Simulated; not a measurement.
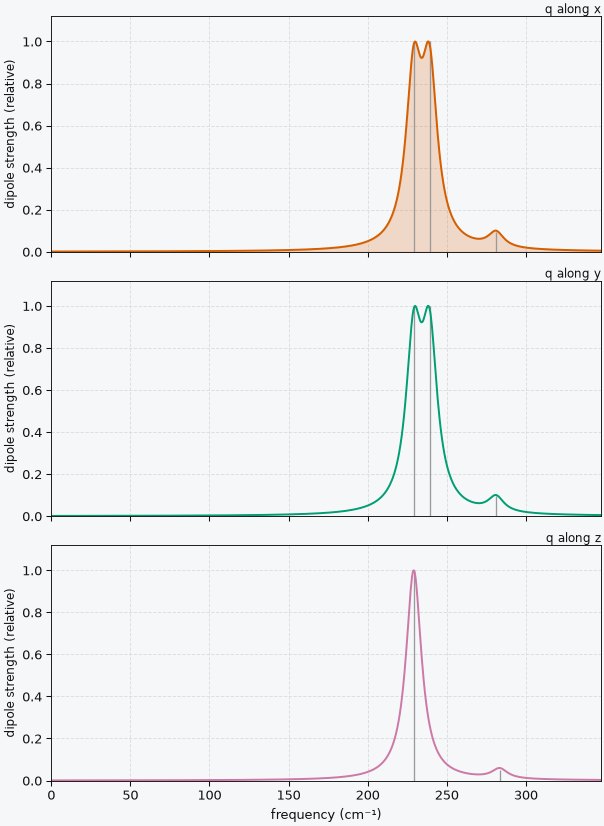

The figure shows the polar optical modes, transverse and longitudinal, for each direction of approach to the zone centre for Te₂Mo, space group P6_3/mmc (No. 194). Lines are broadened by Lorentzians of 12 cm⁻¹ full width; each panel is scaled to its strongest line.

Starting cell:
```xyz
6
Lattice="3.5566 0.0000 0.0000 -1.7783 3.0801 0.0000 0.0000 0.0000 15.3429" Properties=species:S:1:pos:R:3 pbc="T T T"
Te    0.0000    2.0534    9.6991
Te    1.7783    1.0267    2.0276
Te    0.0000    2.0534   13.3153
Te    1.7783    1.0267    5.6439
Mo    0.0000    2.0534    3.8357
Mo    1.7783    1.0267   11.5072
```

How it was computed, with an electronic-structure code: optical phonons of an insulator on the approach to the zone centre along x, y and z with the field of polar modes, imaginary frequencies are negative; plane waves with PAW datasets. Level: PBE, no spin polarisation.

```csv
setting,value
wave cutoff,420 eV
k mesh,12×12×2
occupations,fixed
pressure,0 GPa
```

Where do the polar lines stronger than 2 % of the strongest lie for each direction?

Answer. Along x the polar lines lie at 229.1, 239.1, 281.1 cm⁻¹; along y the polar lines lie at 229.1, 239.1, 281.1 cm⁻¹; along z the polar lines lie at 229.1, 283.4 cm⁻¹.

Keep in mind: weakly bound, no dispersion correction.

The computed values:

```json
{"at": "x", "frequency (cm⁻¹)": "10.6", "degeneracy": "2", "dipole strength ((D/Å)²/amu)": "0"}
{"at": "x", "frequency (cm⁻¹)": "10.9", "degeneracy": "1", "dipole strength ((D/Å)²/amu)": "0"}
{"at": "x", "frequency (cm⁻¹)": "113.9", "degeneracy": "2", "dipole strength ((D/Å)²/amu)": "0"}
{"at": "x", "frequency (cm⁻¹)": "114.2", "degeneracy": "2", "dipole strength ((D/Å)²/amu)": "0"}
{"at": "x", "frequency (cm⁻¹)": "167.7", "degeneracy": "1", "dipole strength ((D/Å)²/amu)": "0"}
{"at": "x", "frequency (cm⁻¹)": "167.8", "degeneracy": "1", "dipole strength ((D/Å)²/amu)": "0"}
{"at": "x", "frequency (cm⁻¹)": "229.1", "degeneracy": "1", "dipole strength ((D/Å)²/amu)": "6.7"}
{"at": "x", "frequency (cm⁻¹)": "229.2", "degeneracy": "2", "dipole strength ((D/Å)²/amu)": "0"}
{"at": "x", "frequency (cm⁻¹)": "239.1", "degeneracy": "1", "dipole strength ((D/Å)²/amu)": "6.7"}
{"at": "x", "frequency (cm⁻¹)": "281.1", "degeneracy": "1", "dipole strength ((D/Å)²/amu)": "0.641"}
{"at": "x", "frequency (cm⁻¹)": "283.4", "degeneracy": "1", "dipole strength ((D/Å)²/amu)": "0"}
{"at": "y", "frequency (cm⁻¹)": "10.6", "degeneracy": "2", "dipole strength ((D/Å)²/amu)": "0"}
{"at": "y", "frequency (cm⁻¹)": "10.9", "degeneracy": "1", "dipole strength ((D/Å)²/amu)": "0"}
{"at": "y", "frequency (cm⁻¹)": "113.9", "degeneracy": "2", "dipole strength ((D/Å)²/amu)": "0"}
{"at": "y", "frequency (cm⁻¹)": "114.2", "degeneracy": "2", "dipole strength ((D/Å)²/amu)": "0"}
{"at": "y", "frequency (cm⁻¹)": "167.7", "degeneracy": "1", "dipole strength ((D/Å)²/amu)": "0"}
{"at": "y", "frequency (cm⁻¹)": "167.8", "degeneracy": "1", "dipole strength ((D/Å)²/amu)": "0"}
{"at": "y", "frequency (cm⁻¹)": "229.1", "degeneracy": "1", "dipole strength ((D/Å)²/amu)": "6.7"}
{"at": "y", "frequency (cm⁻¹)": "229.2", "degeneracy": "2", "dipole strength ((D/Å)²/amu)": "0"}
{"at": "y", "frequency (cm⁻¹)": "239.1", "degeneracy": "1", "dipole strength ((D/Å)²/amu)": "6.7"}
{"at": "y", "frequency (cm⁻¹)": "281.1", "degeneracy": "1", "dipole strength ((D/Å)²/amu)": "0.641"}
{"at": "y", "frequency (cm⁻¹)": "283.4", "degeneracy": "1", "dipole strength ((D/Å)²/amu)": "0"}
{"at": "z", "frequency (cm⁻¹)": "10.6", "degeneracy": "2", "dipole strength ((D/Å)²/amu)": "0"}
{"at": "z", "frequency (cm⁻¹)": "10.9", "degeneracy": "1", "dipole strength ((D/Å)²/amu)": "0"}
{"at": "z", "frequency (cm⁻¹)": "113.9", "degeneracy": "2", "dipole strength ((D/Å)²/amu)": "0"}
{"at": "z", "frequency (cm⁻¹)": "114.2", "degeneracy": "2", "dipole strength ((D/Å)²/amu)": "0"}
{"at": "z", "frequency (cm⁻¹)": "167.7", "degeneracy": "1", "dipole strength ((D/Å)²/amu)": "0"}
{"at": "z", "frequency (cm⁻¹)": "167.8", "degeneracy": "1", "dipole strength ((D/Å)²/amu)": "0"}
{"at": "z", "frequency (cm⁻¹)": "229.1", "degeneracy": "2", "dipole strength ((D/Å)²/amu)": "13.4"}
{"at": "z", "frequency (cm⁻¹)": "229.2", "degeneracy": "2", "dipole strength ((D/Å)²/amu)": "0"}
{"at": "z", "frequency (cm⁻¹)": "283.4", "degeneracy": "1", "dipole strength ((D/Å)²/amu)": "0.641"}
{"at": "z", "frequency (cm⁻¹)": "283.4", "degeneracy": "1", "dipole strength ((D/Å)²/amu)": "0"}
```

Cost: the PBE phonon run behind this took 21 min of wall time on 2 threads of AMD EPYC 9R45 (Zen 5), with a peak memory of 3.6 GiB. Launch command: `dft run input.yaml --threads 2 --pin off --max-ram 6144MiB --backend cpu --events-out ev --progress --plain --runs-dir out`. The host was shared, and the program was a development build.
